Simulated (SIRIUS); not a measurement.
## PbS: 7 runs along one coordinate

System: PbS (P-6m2, 2 atoms in the cell).
Method: Kohn-Sham DFT of a periodic cell, PBE, dojo-sr-pbe-0.4.1-standard, no spin polarisation (SIRIUS 7.10.0).

The 7 runs differ only in the geometry, by an even scaling of the cell at fixed fractional positions. The structure derives from a Materials Project entry.

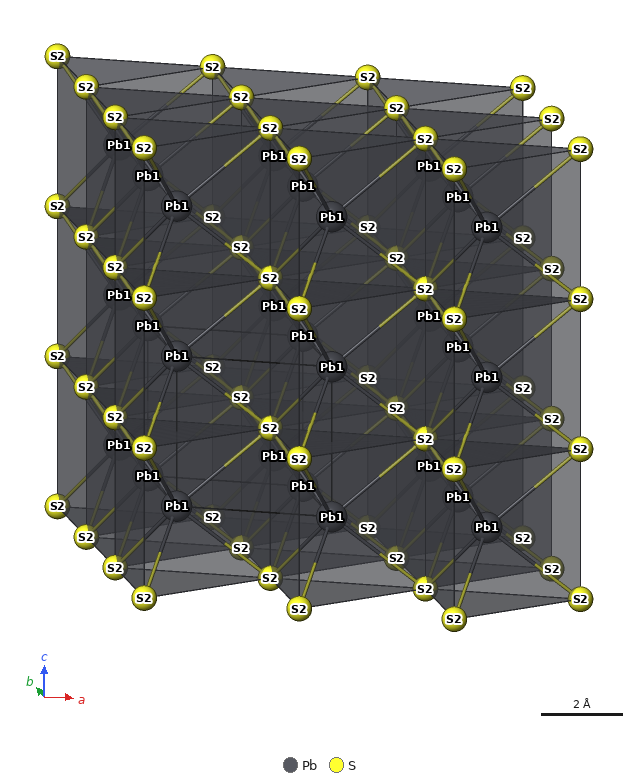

Figure 1. The structure of run 4 (polyhedral view of the cell of the calculation, repeated 2 × 2 × 2, seen slightly off an axis; polyhedra are completed across the faces of the cell; atoms are numbered from 1 in the order of the input).

### Input of run 4
```
{
  "control": {
    "processing_unit": "cpu",
    "verbosity": 2,
    "num_bands_to_print": 17,
    "print_forces": true,
    "print_stress": true
  },
  "parameters": {
    "electronic_structure_method": "pseudopotential",
    "xc_functionals": ["XC_GGA_X_PBE", "XC_GGA_C_PBE"],
    "gk_cutoff": 7.5,
    "pw_cutoff": 15.0,
    "ngridk": [8, 8, 7],
    "shiftk": [0, 0, 0],
    "smearing": "fermi_dirac",
    "smearing_width": 0.0018374661,
    "num_bands": 17,
    "num_mag_dims": 0,
    "num_dft_iter": 100,
    "energy_tol": 1e-08,
    "density_tol": 1e-06
  },
  "iterative_solver": {
    "type": "davidson",
    "min_tolerance": 1e-09,
    "tolerance_scale": [0.1, 0.25]
  },
  "mixer": {
    "type": "anderson",
    "beta": 0.7,
    "max_history": 8
  },
  "settings": {
    "tol_ne": 1e-10,
    "pseudo_grid_cutoff": 6.5
  },
  "unit_cell": {
    "lattice_vectors": [
      [1.0, 0.0, 0.0],
      [-0.499999999988, 0.866025403789, 0.0],
      [0.0, 0.0, 0.926270666]
    ],
    "lattice_vectors_scale": 7.7284085604,
    "atom_coordinate_units": "lattice",
    "atom_types": ["Pb", "S"],
    "atom_files": {
      "S": "S.json",
      "Pb": "Pb.json"
    },
    "atoms": {
      "Pb": [
        [0.0, 0.0, 0.0]
      ],
      "S": [
        [0.6666666667, 0.3333333333, 0.5]
      ]
    }
  }
}
```

Command:
```bash
upf_to_json S.upf
upf_to_json Pb.upf
OMP_NUM_THREADS=1 sirius.scf --input=sirius.json --output=out.json --task=0
```

Run 5 has the same physical settings and fractional positions; its lattice vectors (Å) are:
```
   4.116783    0.000000    0.000000
  -2.058391    3.565238    0.000000
   0.000000    0.000000    3.813255
```

### Results, with one run withheld

| run | volume per atom (Å³) | free energy per atom, from the lowest run given (meV) | pressure (GPa) | gap on the mesh (eV) |
| --- | --- | --- | --- | --- |
| 1 | 25.789 | 17.59 | 3.50 | 0.00 |
| 2 | 26.338 | 7.78 | 2.25 | 0.04 |
| 3 | 26.887 | 2.02 | 1.12 | 0.13 |
| 4 | 27.435 | 0.00 | 0.07 | 0.21 |
| 5 | 27.984 | ? | ? | ? |
| 6 | 28.533 | 5.98 | −1.77 | 0.36 |
| 7 | 29.082 | 13.40 | −2.56 | 0.43 |

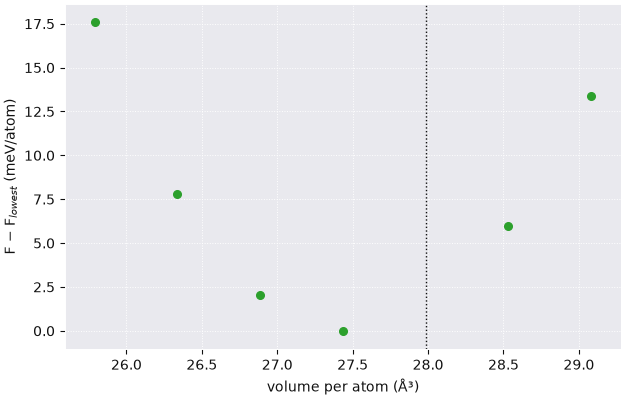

Figure 2. Free energy per atom of the runs given; the dotted line marks run 5.

What should run 5 give?

A cubic polynomial in V^(−2/3) (the Birch–Murnaghan form), fitted to the 6 runs given, misses them by at most 0.01 meV per atom. With x = V^(−2/3) − 0.11029 Å⁻², it reads F = 0.17292 + 739.84 x + 7.9151e+05 x² − 2.4432e+06 x³ (meV per atom). At run 5 it gives 1.42 meV per atom, and the run itself gives 1.42. The slope of the fit gives a pressure −dF/dV of −0.88 GPa there, and the run prints −0.89 GPa. The fit has its minimum at 27.476 Å³ per atom, where V d²F/dV² gives 49.7 GPa. Cell shape and fractional positions are held, so this is the stiffness under even scaling; the relaxed bulk modulus wasn't computed. The gap on the mesh goes, without turning, from 0.00 eV in run 1 to 0.43 eV in run 7; run 5 has 0.29 eV. These are gaps of this functional on this mesh, which can miss the band edges; they aren't the measured gap.

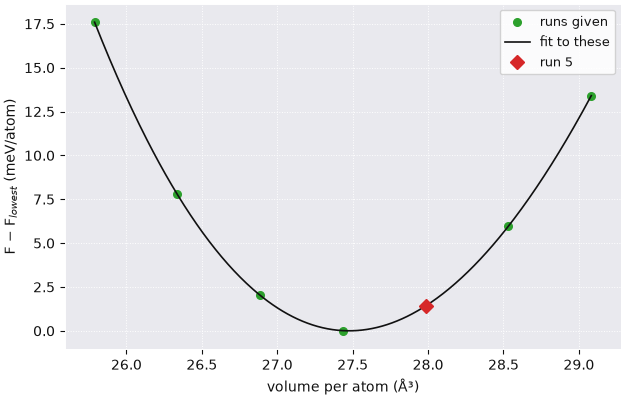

Figure 3. The fit and the withheld run.

### Some lines of the output (run 5)
```
[...]
[find] Total energy                   :     -81.45007294 (Ha),    -162.90014587 (Ry)
[find] Free energy (E-TS)             :     -81.45010199 (Ha),    -162.90020397 (Ry)
[find] band gap (eV)                  :       0.28836748
[find] Efermi                         :       0.28189425
[find] Total energy                   :     -81.45007291 (Ha),    -162.90014581 (Ry)
[find] Free energy (E-TS)             :     -81.45010201 (Ha),    -162.90020402 (Ry)
[find] band gap (eV)                  :       0.28810933
[find] Efermi                         :       0.28190101
[find] Total energy                   :     -81.45007292 (Ha),    -162.90014584 (Ry)
[find] Free energy (E-TS)             :     -81.45010201 (Ha),    -162.90020403 (Ry)
[find] band gap (eV)                  :       0.28815022
[find] Efermi                         :       0.28190056
[find] band gap (eV)                  :       0.28814579
[find] Efermi                         :       0.28190077
```

Notes: Spin–orbit coupling is left out, which matters for Pb.

Timing: 7 timed runs behind this (PBE single point; inputs of 2 atoms) took 38 to 44 s of wall time each (median 42 s), on one thread of Arm Neoverse V1. The hosts were shared with other jobs, which can slow a run.
